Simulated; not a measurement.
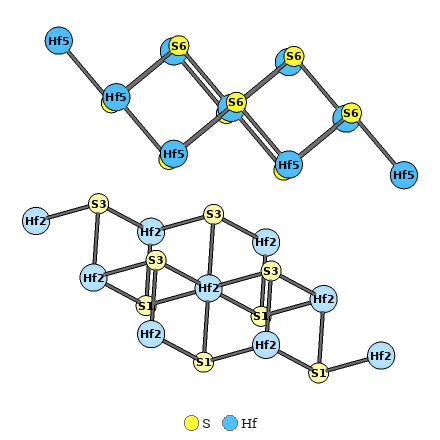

The system is a bilayer of two HfS₂ sheets (1T type), the upper one turned by 180 degrees about the normal (6 atoms in the cell); the picture shows the structure at the first grid point; the lower layer is drawn fainter. The upper layer of a bilayer is slid over the lower one; relaxed at each slide: nothing; the origin of the map has S4 above S3; the distance between the facing planes is held at 3.69 Å. Places are given modulo a cell vector. The map is drawn in real space over the plane of the slide. The grid has 6 × 6 points; 7 points were computed and 29 follow by symmetry. Energies: mJ/m², counted from the lowest grid point. At a held distance the lowest stacking need not be the one that binds best once the distance relaxes. The calculation used an electronic-structure code, DFT PBE+D3(BJ), scalar-relativistic, plane waves, PAW. Settings: cutoff 420 eV, k-mesh 9×9×1, gaussian smearing 0.05 eV, no spin polarisation.

Its coordinates:

```yaml
crystal:
  lattice:
    - [3.61835, 0.00000, 0.00000]
    - [-1.80918, 3.13359, 0.00000]
    - [0.00000, 0.00000, 23.32156]
  atoms:
    - { symbol: S, position: [0.66667, 0.33332, 0.19295] }
    - { symbol: Hf, position: [0.00000, 0.00000, 0.25536] }
    - { symbol: S, position: [0.33334, 0.66668, 0.31777] }
    - { symbol: S, position: [0.33334, 0.66668, 0.47599] }
    - { symbol: Hf, position: [0.00001, 0.00000, 0.53839] }
    - { symbol: S, position: [0.66667, 0.33332, 0.60080] }
```

Range: slide of the upper layer along the first cell vector from 0.000 to 0.833; slide of the upper layer along the second cell vector from 0.000 to 0.833.

**What will the energy surface look like?**

The lowest grid point is at (2/6, 4/6) of the cell vectors; the map holds 2 wells of about this depth. The highest grid point, (0/6, 0/6) of the cell vectors, lies 16.7 mJ/m² above the lowest. On the interpolated surface the easiest way out of the lowest well to a well of about the same depth near (4/6, 2/6) of the cell vectors passes a barrier of about 1.9 mJ/m². Facing atoms of the upper layer at the lowest point: S above S of a deeper plane, the Hf behind them above S; at the highest: S above S, the Hf behind them above Hf.

```
second ↓, first →   0/6   1/6  2/6  3/6  4/6   5/6
              5/6  13.1   7.5  1.9  1.9  7.5  13.1
              4/6   5.7   1.9  0.0  1.9  5.7   7.5
              3/6   1.9   1.9  1.9  1.9  1.9   1.9
              2/6   5.7   7.5  5.7  1.9  0.0   1.9
              1/6  13.1  13.1  7.5  1.9  1.9   7.5
              0/6  16.7  13.1  5.7  1.9  5.7  13.1
```

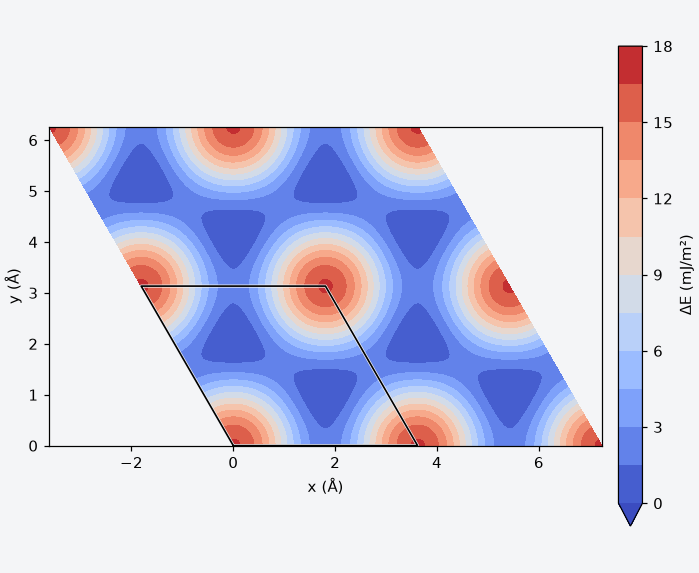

In the figure: filled contours, the outline of one cell of the 2 × 2 shown. Between grid points the surface is interpolated.

The whole map (7 points run) took 5 min on 1 thread of Arm Neoverse V1, with other jobs on the host.

PAW datasets: the set soft_1.
